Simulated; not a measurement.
System: Ge$_{2}$Pt.

The calculation's input:

```
crystal:
  lattice:
    - [2.9980981702, 0.0, 0.0]
    - [0.0, 5.8248248347, 0.0]
    - [0.0, 0.0, 6.2729746167]
  atoms:
    - { symbol: Ge, position: [0.0, 0.8307149218, 0.6276623234] }
    - { symbol: Ge, position: [0.0, 0.1692850782, 0.3723376766] }
    - { symbol: Ge, position: [0.5, 0.6692850782, 0.1276623234] }
    - { symbol: Ge, position: [0.5, 0.3307149218, 0.8723376766] }
    - { symbol: Pt, position: [0.0, 0.0, 0.0] }
    - { symbol: Pt, position: [0.5, 0.5, 0.5] }
basis:
  ecutwfc: 420
kpoints:
  mp_grid: { grid: [12, 6, 6] }
hamiltonian:
  xc: pbe
scf:
  occupations: { method: gaussian, width: 0.1 }
output:
  forces: true
  stress: true
  eigenvalues: true
  write_density: true
  write_potential: true
  elf: true
  volumetric_format: npy
```

Run with:

```sh
dft run input.yaml --threads 2 --pin off --max-ram 5120MiB --backend cpu --events-out ev --progress --plain --runs-dir out
```

Below, planes, directions and counts refer to the conventional cell (a = 5.82 Å, b = 6.27 Å, c = 3.00 Å, α = 90.00°, β = 90.00°, γ = 90.00°).

Space group Pnnm.

Theory: DFT PBE, scalar-relativistic, plane waves, PAW.

Q: What can the converged valence pseudo-density and electron localisation function tell about the bonding?

A: Ge–Pt (2.54 Å): ρ is about 0.5 e/Å³ halfway; the ELF is about 0.45 at the midpoint.
Ge–Ge (2.54 Å): ρ is about 0.44 e/Å³ halfway; the ELF peaks at about 0.75 between the atoms.

Q: Does the calculation make it a metal, or give it a gap?

A: It has no gap at the Fermi level in this calculation.

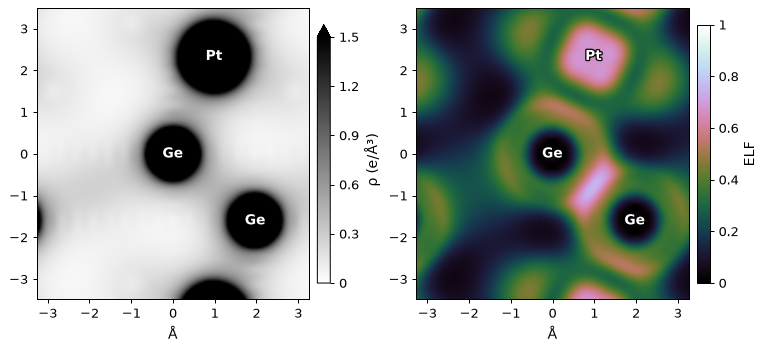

Computed valence pseudo-density and electron localisation function on the (001) plane of the conventional cell, in this order. 

The density is the valence pseudo-density of a PAW calculation; it isn't the true density close to the nuclei.
